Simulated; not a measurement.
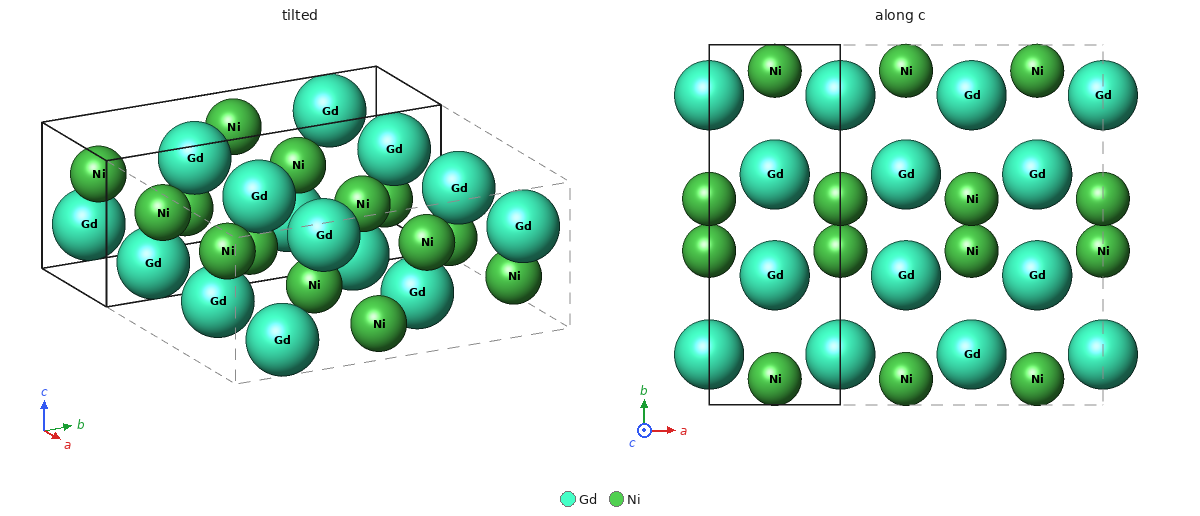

The crystal in a spheres-only representation, seen slightly off an axis and along the c axis. A 3×1×1 array of cells is drawn; the conventional unit cell has the solid edges. Cell: a = 3.507 Å, b = 9.622 Å, c = 3.918 Å, α = 90.00°, β = 90.00°, γ = 90.00°.

Describe the crystal.

Chemical formula GdNi. Space group Cmcm (No. 63), lattice base-centred orthorhombic. Atoms per cell: 8 (4 Gd, 4 Ni). Gd is coordinated by seven Ni at about 2.7 to 2.8 Å. Each Ni atom is coordinated by seven Gd and two Ni (about 2.7 to 2.8 Å to Gd, 2.4 Å to Ni).

Origin of the cell: a structure as deposited in the Crystallography Open Database. The cell was then strained or its atoms displaced on purpose. It went into a calculation with the program.

At this level of theory the run's own cell isn't at rest (compressed, at 26 GPa and force components up to 0.6 eV/Å), so its distances can differ from those at equilibrium, the more so the softer the solid.

Time and hardware: a run of the calculation behind this (4 atoms in its input) took 35 s (wall time) on 2 threads of Arm Neoverse V1, with a peak memory of 0.69 GiB. The host was shared with other jobs. The program was a development build.
